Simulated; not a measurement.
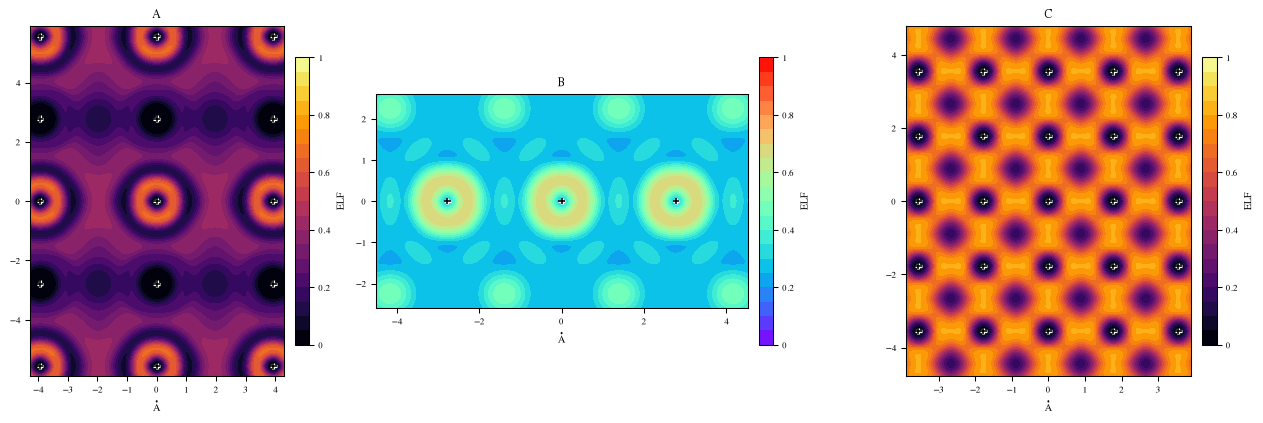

The electron localisation function of 3 systems, each on a plane through atoms (crosses mark nuclei in the plane).

Level of theory: DFT, PBE, PAW with the program's default frozen-core files, scalar-relativistic.

System 1: Ir, the (010) plane of the conventional cell. Space group P6₃/mmc; computed pressure about −9 GPa in this cell; computed without spin polarisation.

```
Ir
1.0
     2.77578    0.00000    0.00000
    -1.38789    2.40390    0.00000
     0.00000    0.00000    4.49574
Ir
2
Direct
  0.33333 0.66667 0.25000
  0.66667 0.33333 0.75000
```

System 2: C, the (100) plane of the conventional cell. Space group Pm-3m.

System 3: TiZn3, the (110) plane of the conventional cell. Space group Pm-3m; computed without spin polarisation.

```
Ti Zn
1.0
     3.93220    0.00000    0.00000
     0.00000    3.93220    0.00000
     0.00000    0.00000    3.93220
Ti Zn
1 3
Direct
  0.00000 0.00000 0.00000
  0.00000 0.50000 0.50000
  0.50000 0.00000 0.50000
  0.50000 0.50000 0.00000
```

> Match each panel to its system.

Panel A is system 3, TiZn3: the plane holds Ti and Zn. Ti–Zn (2.78 Å): the ELF is about 0.25 at the midpoint (no localised pair shows between them). Panel B is system 1, Ir: the plane holds Ir. Ir–Ir (2.78 Å): the ELF is about 0.35 at the midpoint. Panel C is system 2, C: the plane holds C. C–C (1.78 Å): the ELF peaks at about 0.80 between the atoms.

Cost: 3 timed runs behind this took 5.5 to 21 s of wall time each, on one thread of Arm Neoverse N1 or Intel Xeon Platinum 8488C (Sapphire Rapids). Launch command of the longest: `dft run input.yaml --threads 1 --pin off --max-ram 4096MiB --backend cpu --events-out ev --progress --plain --runs-dir out`. The hosts were shared, so the times are rough. The program was a development build.
